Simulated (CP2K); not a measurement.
# MgSe: 6 runs along one coordinate

System: MgSe (F-43m, 2 atoms in the cell).
Method: Kohn-Sham DFT of a periodic cell, LDA, GTH-PADE with UZH-TZVP basis, no spin polarisation (CP2K 2026.2).

The 6 runs differ only in the geometry, by an even scaling of the cell at fixed fractional positions. The structure derives from a Materials Project entry.

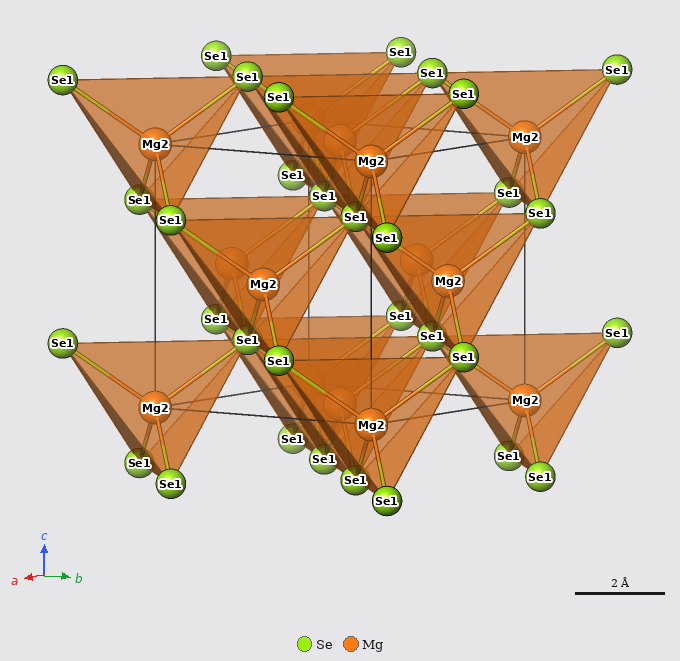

Figure 1. The structure of run 4 (polyhedral view of the cell 4 times as large as that of the calculation, set on its symmetry axes, seen at an oblique angle; polyhedra are completed across the faces of the cell; atoms are numbered from 1 in the order of the input). An atom can appear more than once, as a periodic image.

## Input of run 4
```
&GLOBAL
  PROJECT mgse_eos
  RUN_TYPE ENERGY_FORCE
  PRINT_LEVEL LOW
&END GLOBAL
&FORCE_EVAL
  METHOD QS
  STRESS_TENSOR ANALYTICAL
  &DFT
    BASIS_SET_FILE_NAME BASIS_MOLOPT_UZH
    POTENTIAL_FILE_NAME GTH_POTENTIALS
    WFN_RESTART_FILE_NAME previous-RESTART.kp
    &MGRID
      CUTOFF 1400
      REL_CUTOFF 60
      NGRIDS 5
    &END MGRID
    &QS
      METHOD GPW
      EPS_DEFAULT 1.0E-9
    &END QS
    &KPOINTS
      SCHEME MONKHORST-PACK 8 8 8
      GAMMA_CENTERED T
      SYMMETRY T
      SYMMETRY_BACKEND SPGLIB
    &END KPOINTS
    &SCF
      SCF_GUESS RESTART
      EPS_SCF 1.0E-6
      MAX_SCF 100
      ADDED_MOS 10
      CHOLESKY OFF
      EPS_EIGVAL 1.0E-7
      &DIAGONALIZATION ON
        ALGORITHM STANDARD
      &END DIAGONALIZATION
      &MIXING ON
        METHOD BROYDEN_MIXING
        ALPHA 0.4
        BETA 1.5
        NBUFFER 8
      &END MIXING
      &SMEAR ON
        METHOD FERMI_DIRAC
        ELECTRONIC_TEMPERATURE 116.05
      &END SMEAR
    &END SCF
    &XC
      &XC_FUNCTIONAL
        &LDA_X
        &END LDA_X
        &LDA_C_PW
        &END LDA_C_PW
      &END XC_FUNCTIONAL
    &END XC
    &PRINT
      &KPOINTS ON
      &END KPOINTS
      &MULLIKEN ON
      &END MULLIKEN
      &MO ON
        ENERGIES T
        OCCUPATION_NUMBERS T
        &EACH
          QS_SCF 0
        &END EACH
        ADD_LAST NUMERIC
      &END MO
    &END PRINT
  &END DFT
  &SUBSYS
    &CELL
      A 4.2265045669 0.0000000000 0.0000000000
      B 2.1132522835 3.6602603242 0.0000000000
      C 2.1132522835 1.2200867748 3.4509265282
      PERIODIC XYZ
    &END CELL
    &COORD
      SCALED
      Se  0.7500000000 0.7500000000 0.7500000000
      Mg  0.0000000000 0.0000000000 0.0000000000
    &END COORD
    &KIND Se
      BASIS_SET TZVP-MOLOPT-PBE-GTH-q6
      POTENTIAL GTH-PADE-q6
    &END KIND
    &KIND Mg
      BASIS_SET TZVP-MOLOPT-PBE-GTH-q10
      POTENTIAL GTH-PADE-q10
    &END KIND
    &PRINT
      &ATOMIC_COORDINATES ON
      &END ATOMIC_COORDINATES
      &CELL ON
      &END CELL
      &SYMMETRY ON
      &END SYMMETRY
    &END PRINT
  &END SUBSYS
  &PRINT
    &FORCES ON
    &END FORCES
    &STRESS_TENSOR ON
    &END STRESS_TENSOR
  &END PRINT
&END FORCE_EVAL
```

Command:
```bash
OMP_NUM_THREADS=2 cp2k.psmp -i mgse_eos.inp -o mgse_eos.out
```

Lattice vectors (Å) and fractional positions of run 4:
```
   4.226505    0.000000    0.000000
   2.113252    3.660260    0.000000
   2.113252    1.220087    3.450927
Se  0.750000  0.750000  0.750000
Mg  0.000000  0.000000  0.000000
```

Run 3 differs from it as follows:
```diff
-      A 4.2265045669 0.0000000000 0.0000000000
-      B 2.1132522835 3.6602603242 0.0000000000
-      C 2.1132522835 1.2200867748 3.4509265282
+      A 4.1705177818 0.0000000000 0.0000000000
+      B 2.0852588909 3.6117743460 0.0000000000
+      C 2.0852588909 1.2039247820 3.4052135096
```

## Results, with one run withheld

```tsv
run	volume per atom (Å³)	free energy per atom, from the lowest run given (meV)	pressure (GPa)	gap on the mesh (eV)
1	24.600	7.29	2.77	2.51
2	25.123	0.23	1.57	2.41
3	25.646	?	?	?
4	26.693	0.00	−1.37	2.16
5	27.216	5.78	−2.16	2.08
6	27.740	14.14	−2.88	2.00
```

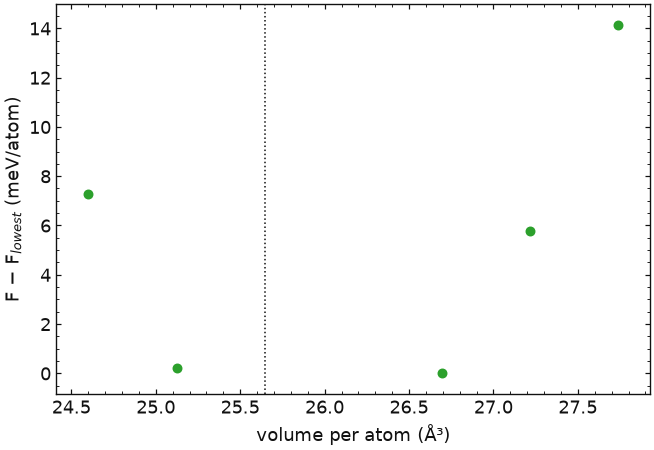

Figure 2. Free energy per atom of the runs given; the dotted line marks run 3.

What should run 3 give?

A cubic polynomial in V^(−2/3) (the Birch–Murnaghan form), fitted to the 5 runs given, misses them by at most 0.02 meV per atom. With x = V^(−2/3) − 0.11328 Å⁻², it reads F = −2.8854 − 1282.9 x + 6.7652e+05 x² − 2.2475e+05 x³ (meV per atom). At run 3 it gives −3.10 meV per atom, and the run itself gives −3.09. The slope of the fit gives a pressure −dF/dV of 0.49 GPa there, and the run prints 0.49 GPa. The fit has its minimum at 25.902 Å³ per atom, where V d²F/dV² gives 48.5 GPa: the bulk modulus at this level, since symmetry fixes the shape and the positions. The gap on the mesh goes, without turning, from 2.51 eV in run 1 to 2.00 eV in run 6; run 3 has 2.32 eV. These are gaps of this functional on this mesh, which can miss the band edges; they aren't the measured gap.

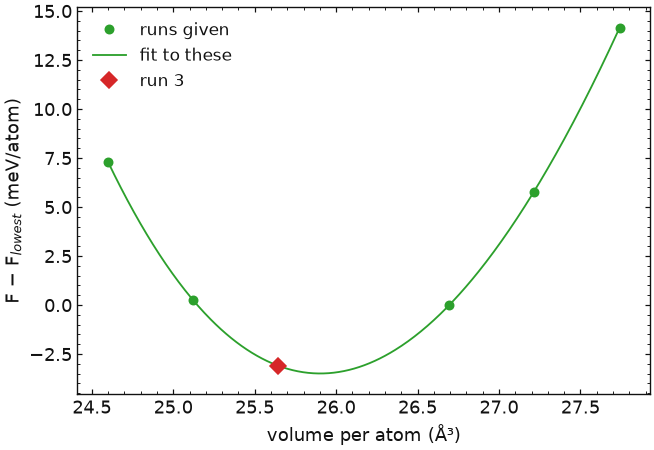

Figure 3. The fit and the withheld run.

## Some lines of the output (run 3)
```
[...]
 MO| Band gap:            0.163691 a.u.          4.454262 eV
 MO| Band gap:            0.191226 a.u.          5.203536 eV
 MO| Band gap:            0.202675 a.u.          5.515066 eV
 MO| Band gap:            0.187162 a.u.          5.092925 eV
 MO| Band gap:            0.196772 a.u.          5.354438 eV
 MO| Band gap:            0.213577 a.u.          5.811726 eV
 MO| Band gap:            0.222631 a.u.          6.058102 eV
 MO| Band gap:            0.190705 a.u.          5.189357 eV
 MO| Band gap:            0.179380 a.u.          4.881185 eV
 MO| Band gap:            0.201823 a.u.          5.491883 eV
 MO| Band gap:            0.220688 a.u.          6.005238 eV
 MO| Band gap:            0.248731 a.u.          6.768328 eV
 MO| Band gap:            0.261198 a.u.          7.107556 eV
 MO| Band gap:            0.227368 a.u.          6.187007 eV
```

Time and hardware: 6 timed runs behind this (LDA single point; inputs of 2 atoms) needed 22 to 28 s of wall time each (median 26 s), on 2 threads of AMD EPYC 7R43 (Zen 3). The hosts were shared with other jobs.
